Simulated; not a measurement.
System: SiC, space group P6_3mc, 8 atoms in the cell.

```cif
data_structure
_symmetry_space_group_name_H-M 'P6_3mc'
_symmetry_Int_Tables_number 186
_cell_length_a 3.0757
_cell_length_b 3.0757
_cell_length_c 10.0706
_cell_angle_alpha 90.000
_cell_angle_beta 90.000
_cell_angle_gamma 120.000
_cell_volume 82.50
loop_
_atom_site_label
_atom_site_type_symbol
_atom_site_symmetry_multiplicity
_atom_site_Wyckoff_symbol
_atom_site_fract_x
_atom_site_fract_y
_atom_site_fract_z
_atom_site_occupancy
Si1 Si 2 a 0.00000 0.00000 0.18789 1
Si2 Si 2 b 0.33333 0.66667 0.43784 1
C1 C 2 a 0.00000 0.00000 0.00046 1
C2 C 2 b 0.33333 0.66667 0.24980 1
```

Computed with an electronic-structure code: PBE, all-electron LAPW, no spin polarisation, no spin-orbit coupling, 10×10×3 k mesh, Fermi-Dirac smearing of 0.05 eV.

What does the calculation give for the electronic structure? The path is Γ–M–K–Γ–A–L–H–A.

The bands leave a gap. The gap along this path is 2.23 eV and indirect, from the valence-band top at Γ to the conduction-band bottom at M; the smallest direct gap is 3.35 eV, at M. Two bands meet at the valence-band top at Γ: it is doubly degenerate (spin aside). The next level lies only 0.05 eV lower. The top valence band spans 2.5 eV and the lowest conduction band 3.6 eV. The direct gaps are 5.65 eV at K, 5.70 eV at H and 3.35 eV at M.

LDA, GGA and most meta-GGA functionals understate gaps. The cell is at 4 GPa in this functional. The cell is a database's computed one.

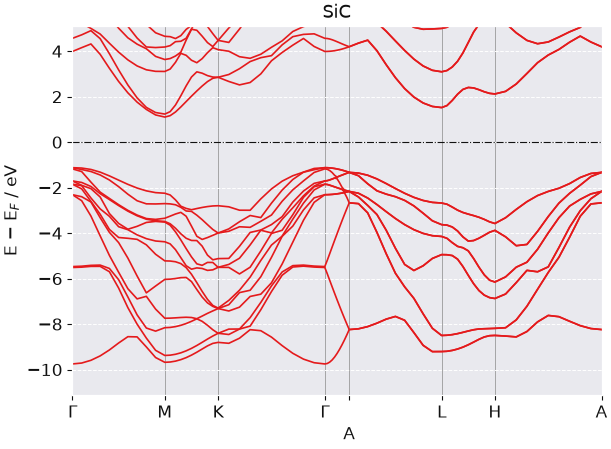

Band structure. Energies are counted from the Fermi level. The path runs straight from each named point to the next.

Time and hardware: the PBE band structure behind this (8 atoms in its input) needed 25 s on 4 threads of Intel Xeon Platinum 8488C (Sapphire Rapids), with a peak memory of 0.56 GiB. Command: `dft run input.yaml --threads 4 --pin off --max-ram 12288MiB --backend cpu --events-out ev --progress --plain --runs-dir out`. The host was shared, so the time is rough. The program was a development build.
